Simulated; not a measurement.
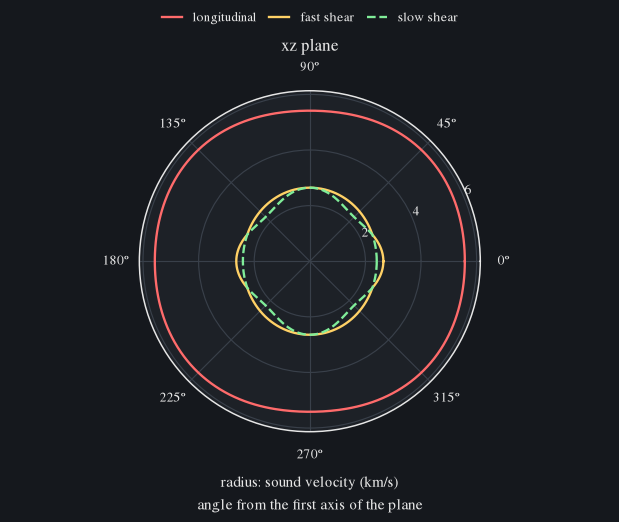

The picture above shows the sound velocities against the direction of travel in the xz plane, from the elastic constants and the density for TiRh, space group P4/mmm (No. 123).

The given structure:
```yaml
crystal:
  lattice:
    - [2.97515, 0.00000, 0.00000]
    - [0.00000, 2.97515, 0.00000]
    - [0.00000, 0.00000, 3.39466]
  atoms:
    - { symbol: Ti, position: [0.50000, 0.50000, 0.50000] }
    - { symbol: Rh, position: [0.00000, 0.00000, 0.00000] }
```

How it was computed, with an electronic-structure code: elastic stress-strain coefficients at zero temperature from small strains of the given cell, Voigt order xx yy zz yz xz xy, Cartesian axes of the cell vectors; plane waves with PAW datasets, Γ-centred k mesh. Level: PBE, no spin polarisation.

```tsv
setting	value
wave cutoff	420 eV
k mesh	20×20×16
occupations	Fermi–Dirac
smearing width	0.15 eV
ions	relaxed
strain amplitude	0.005
```

### How fast does sound travel along the Cartesian axes?

Along x the longitudinal wave runs at 5.58 km/s and the transverse ones at 2.65 and 2.41 km/s; along y the longitudinal wave runs at 5.58 km/s and the transverse ones at 2.65 and 2.41 km/s; along z the longitudinal wave runs at 5.41 km/s and the transverse ones at 2.65 and 2.65 km/s; along x + y they run at 5.39, 2.80 and 2.65 km/s (density 8.33 g/cm³).

Limits of the calculation: metal sensitive to the k mesh.

Time and hardware: a run of the PBE elastic-constant calculation behind this (2 atoms in its input) took 9.2 min (wall time) on one thread of Arm Neoverse V1, with a peak memory of 1.2 GiB. Command: `dft run input.yaml --threads 1 --pin off --max-ram 2560MiB --backend cpu --events-out ev --progress --plain --runs-dir out`. The host was shared, and the program was a development build.
